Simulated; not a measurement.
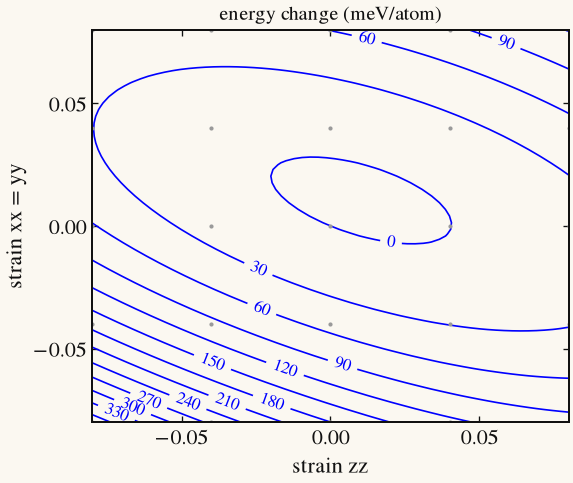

The picture above shows the map of the energy change over strain zz and strain xx = yy.

How it was computed, with an electronic-structure code: biaxial strain in the xy plane and strain along z of a crystal, fractional coordinates fixed, by plane-wave density functional theory with PAW datasets, free energies less that of the undisturbed cell, pressure positive in compression. Level: PBE, no spin polarisation.

> For which of these solids was it computed?
A. Au, Fm-3m (No. 225), 17.1 Å³/atom
B. NaCl, Fm-3m (No. 225), 22.7 Å³/atom
C. PbF₂, Fm-3m (No. 225), 17.5 Å³/atom

C, PbF₂: energy change from 0 meV/atom to 380 meV/atom. The others give: Au, energy change from −18 meV/atom to 1012 meV/atom; NaCl, energy change from 0 meV/atom to 154 meV/atom.

For Au, limits of the calculation: reference crystal is not relaxed.

For NaCl, limits of the calculation: reference crystal is not relaxed.

For PbF₂, limits of the calculation: reference crystal is not relaxed.

Time and hardware: 74 of the runs behind this (PBE single point) took 1.2 to 11 s of wall time each (median 2.8 s), on one thread of Arm Neoverse V1. The hosts were shared with other jobs. The program was a development build.
